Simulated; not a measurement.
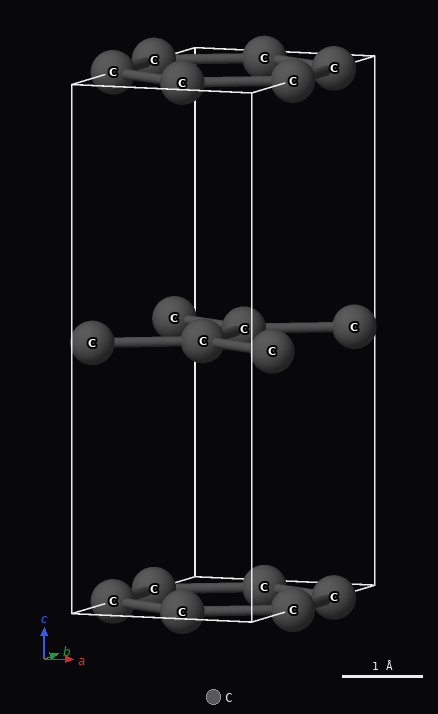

The crystal in a ball-and-stick representation, seen slightly off an axis. The wireframe shows the conventional unit cell.

Q: How many atoms does the cell contain?

A: 8 (carbon), counting shared atoms by their share.

Q: To which lattice type does it belong?

A: Face-centred orthorhombic.

Q: Which atoms are bonded to C?

A: Each C has three C in a trigonal planar arrangement at about 1.4 Å.

Q: In how many dimensions do the bonds extend?

A: The bonds build C layers parallel to (001).

Its origin is a structure listed in the Materials Project. It was relaxed with the program, DFT LDA, scalar-relativistic, plane waves, PAW.

A run of the LDA cell relaxation behind this (4 atoms in its input) took 2.2 min on one thread of AMD EPYC 7R43 (Zen 3), with a peak memory of 0.49 GiB. The host was shared, so the time is rough. The program was a development build.
